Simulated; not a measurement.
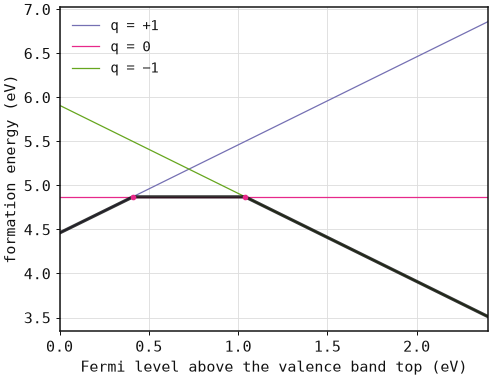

The figure shows the formation energy of each charge state against the Fermi level for substitution (removed O, added N) in Ga₂O₃. The thick line follows the lowest charge state; the axis spans the host's computed gap.

Cell as given: a = 5.399 Å, b = 5.399 Å, c = 5.399 Å, α = 55.86°, β = 55.86°, γ = 55.86°; 10 atoms.

Method: charge states of a point defect in a periodic supercell, each relaxed, energies over the elements' standard states with the Fermi level at the host's valence band top, point-charge and potential alignment terms added, no band filling term, levels over that top; plane waves with PAW datasets; energies extrapolated to zero smearing. Level: PBE, allowed.

| setting | value |
| --- | --- |
| host atoms in supercell | 40 |
| wave cutoff | 420 eV |
| k mesh | 2×2×2 |
| occupations | Gaussian |
| smearing width | 0.01 eV |
| k shift | (0.5, 0.5, 0.5) (mesh steps) |
| start displacement | 0.05 Å |
| defect kind | substitution |
| removed element | O |
| added element | N |
| defect place | (0.75, 0.4469, 0.0531) (fraction of the host cell vector) |
| host gap | 2.401 eV |
| static dielectric xx yy zz | (14.01, 14.01, 21.09) |

**Where do the charge transition levels lie?**

The stable charge changes at 0.41 eV (+1/0) and 1.04 eV (0/−1) above the valence band top.

**Which charge is stable in p-type, intrinsic and n-type conditions?**

The lowest state is +1 at the valence band top, −1 at mid-gap and −1 at the conduction band bottom, 2.40 eV higher.

Limits of the calculation: charged cell in a neutralising background; coarse k mesh; potential alignment in doubt; random start near the defect, other minima possible; small supercell.

The computed values:

| charge | formation energy with the Fermi level at the valence band top (eV) |
| --- | --- |
| +1 | 4.46 |
| 0 | 4.87 |
| −1 | 5.91 |

Wall times with 40 atoms in the input: PBE single point, 3.1 s on 4 threads of Arm Neoverse V2; PBE relaxation (3 runs), 63 s to 3.2 min each on 4 threads of Intel Xeon Platinum 8124M (Skylake/Cascade Lake). Launch command: `dft run input.yaml --threads 4 --pin off --max-ram 10240MiB --backend cpu --events-out ev --progress --plain --runs-dir out`. The times give a sense of scale, and aren't a controlled comparison. The machines were shared, so the times are rough. The program was a development build.
